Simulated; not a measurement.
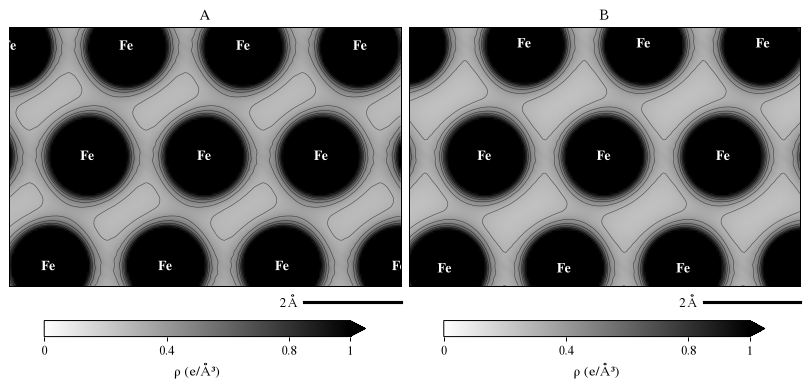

Fe. The valence pseudo-density of two cells that differ in size, on the (11̄0) plane of each (indices in the axes of the calculation cell), at one length scale and on one colour scale: B has 11.8 Å³ an atom and A 11.1.

Computed with DFT r2SCAN, scalar-relativistic, plane waves, PAW.

### What does the compression do to the bonding and the properties?

From the larger cell to the smaller, the shortest Fe–Fe contact goes from 2.48 to 2.43 Å, and the density at its midpoint from 0.34 to 0.37 e/Å³; the pressure goes from 0.0 to 13 GPa.

Run times: of two timed runs behind this (r2SCAN single point), the shorter took 23 s of wall time and the longer 38 s, on one thread (processor not recorded). The program was a development build.
